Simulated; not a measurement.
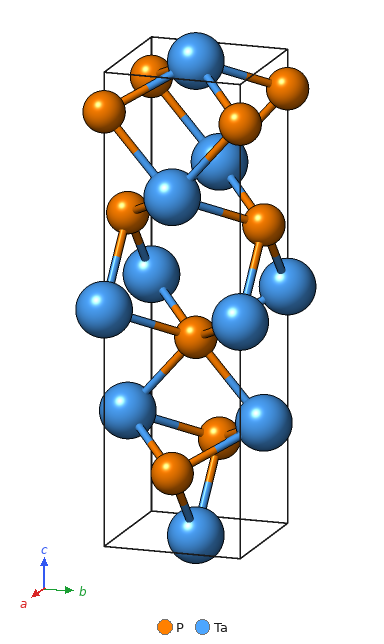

Figure: ball-and-stick view slightly off an axis. The conventional unit cell is outlined; an atom on or near a face, edge or corner is repeated at each equivalent position.

### What ratio of elements does the structure have?

TaP. The cell holds 4 Ta, 4 P, counting shared atoms by their share.

### What lattice type does the structure have?

Body-centred tetragonal.

### Determine the space group.

I4_1md (No. 109), with P on 4a and Ta on 4a.

### What lies around P?

Each P has six Ta in a trigonal prismatic arrangement.

### Does the bonding give isolated units, chains, sheets or a framework?

The bonds build a three-dimensional framework.

The structure comes from a structure listed in the Materials Project. The atoms were relaxed in a fixed cell with DFT PBEsol, scalar-relativistic, plane waves, PAW.

Cost: the PBEsol relaxation behind this (4 atoms in its input) took 7.2 s (wall time) on 4 threads of AMD EPYC 9R45 (Zen 5), with a peak memory of 0.73 GiB. The host was shared with other jobs. The program was a development build.
